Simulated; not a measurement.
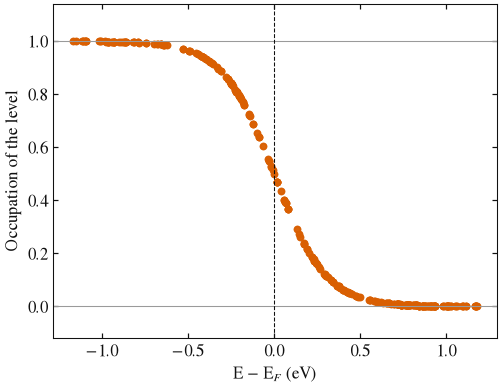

Occupations of the one-electron levels of the k mesh against their energy, from a run on AlCr2C, space group P6_3/mmc (No. 194), 8 atoms in the cell, with the program.

**Name the smearing function and its width.**

Fermi-Dirac smearing with a width of 0.15 eV. The occupations stay between 0 and 1 and have long exponential tails; the slope at the Fermi level is 1/(4 × width).

The run behind this (8 atoms in its input) took 1.8 min of wall time on one thread of Intel Xeon Platinum 8259CL (Skylake/Cascade Lake). The host was shared, so the time is rough. The program was a development build.
